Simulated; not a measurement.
Read the following structure.

```
CELL_PARAMETERS angstrom
2.88777 -0.00679 0.02217
-1.44977 2.51106 -0.04435
0.02171 -0.03761 2.91654
ATOMIC_POSITIONS crystal
W 0.66667 0.33333 0.50000
N 0.41324 0.70662 0.00000
```

Before looking at a picture, describe the arrangement of atoms.

Answer. The structure is one of WN. Strictly the space group is C2 (No. 5, within 0.01 Å). It is a distorted form of a primitive hexagonal structure, space group P-6m2 (No. 187) within 0.45 Å: tungsten carbide (WC) type. It has 2 atoms to the cell (1 W, 1 N). Each W atom is coordinated by eight W and six N (2.89 to 2.92 Å to W, 2.12 to 2.37 Å to N). Each N has six W in a distorted trigonal prismatic arrangement at 2.12 to 2.37 Å. The bonds build a three-dimensional framework.

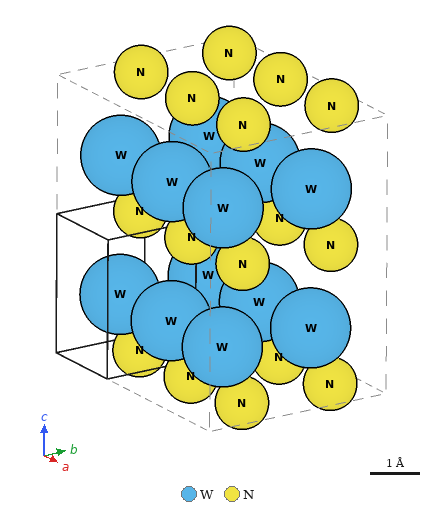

Spheres-only drawing of the structure, looking slightly off an axis. One unit cell is drawn solid; the view covers 3×2×2 cells.

The model was built from a structure as deposited in the Crystallography Open Database. The cell was then strained or its atoms displaced on purpose. A calculation with the program used it as input.

At this level of theory the cell isn't at rest (force components up to 1.4 eV/Å), so its distances can differ from those at equilibrium, the more so the softer the solid.

The PBE single point behind this (2 atoms in its input) took 39 s of wall time on one thread (processor not recorded). The command was `dft run input.yaml --threads 1 --pin off --max-ram 1331MiB --backend cpu --events-out ev --progress --plain --runs-dir out`. The program was a development build.
